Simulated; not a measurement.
System: C, space group P-3m1 (No. 164).

The given structure:
```xyz
4
Lattice="2.4653 0.0000 0.0000 -1.2326 2.1350 0.0000 0.0000 0.0000 23.9223" Properties=species:S:1:pos:R:3 pbc="T T T"
C     0.0000    0.0000   13.6634
C     0.0000    0.0000   10.2589
C     0.0000    1.4233   10.2584
C     1.2326    0.7117   13.6638
```

Method: one atom of a crystal moved along a line, all else fixed, by plane-wave density functional theory with PAW datasets, free energies less that of the undisturbed cell; scalar-relativistic. Level: PBE with D3(BJ), no spin polarisation.

```csv
setting,value
wave cutoff,420 eV
k mesh,24×24×2
occupations,Gaussian
smearing width,0.15 eV
k shift,"(0, 0, 0) (mesh steps)"
start,relaxed
moved atom,1
direction,"(0.7071, -0.7071, 0) (Cartesian unit vector)"
```

Describe the result: the energy change against displacement. The displacement takes the values −0.100, −0.050, 0.000, 0.025, 0.075 Å.

The energy rises on both sides of the starting structure, which is therefore the lowest of these points. The energy change is 0.2850 eV/cell at displacement −0.100 Å and 0.1452 eV/cell at 0.075 Å; the lowest computed point is at displacement 0.000 Å (0.0000 eV/cell), and no other minimum shows among the points.

| displacement (Å) | energy change (eV/cell) |
| --- | --- |
| −0.100 | 0.2850 |
| −0.050 | 0.0692 |
| 0.000 | 0.0000 |
| 0.025 | 0.0166 |
| 0.075 | 0.1452 |

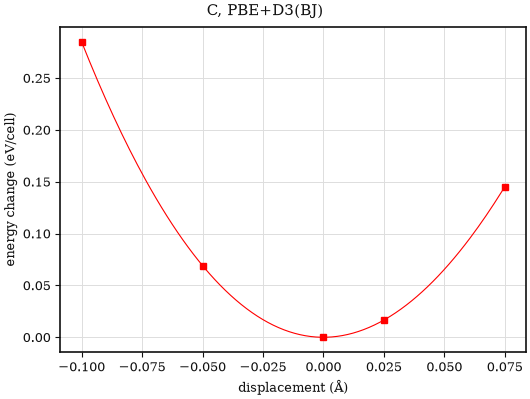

Timing: 5 of the runs behind this (PBE+D3(BJ) single point; inputs of 4 atoms) took 6.1 to 45 s of wall time each (median 44 s), on one thread of Intel Xeon 6975P-C (Granite Rapids). Launch command: `dft run input.yaml --threads 1 --pin off --max-ram 2560MiB --backend cpu --events-out ev --progress --plain --runs-dir out`. The hosts were shared, so the times are rough. The program was a development build.
